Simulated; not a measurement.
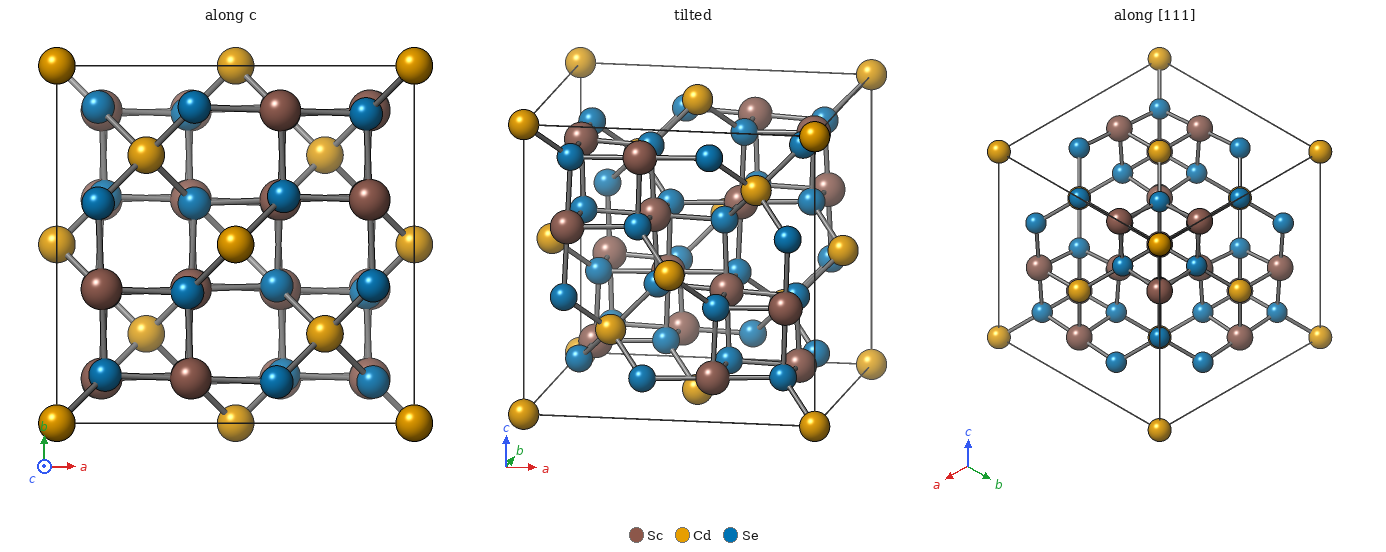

An orthographic ball-and-stick view of the structure, along the c axis, slightly off an axis and along [111]. The wireframe shows the conventional unit cell.

The composition is Sc2CdSe4.

What structure family is shown?

Answer. Spinel.

What does the coordination shell of Se look like?

Answer. Each Se has three Sc and one Cd.

What does the coordination shell of Sc look like?

Answer. Each Sc has six Se in a distorted octahedral arrangement.

Starting structure: a structure listed in the Materials Project. Earlier steps of the study may have refined or changed the cell and positions. It was run through an electronic-structure code as a DFT input.

Time and hardware: the run behind this (14 atoms in its input) needed 16 s of wall time on one thread of AMD EPYC 9R45 (Zen 5). The host was shared with other jobs. The program was a development build.
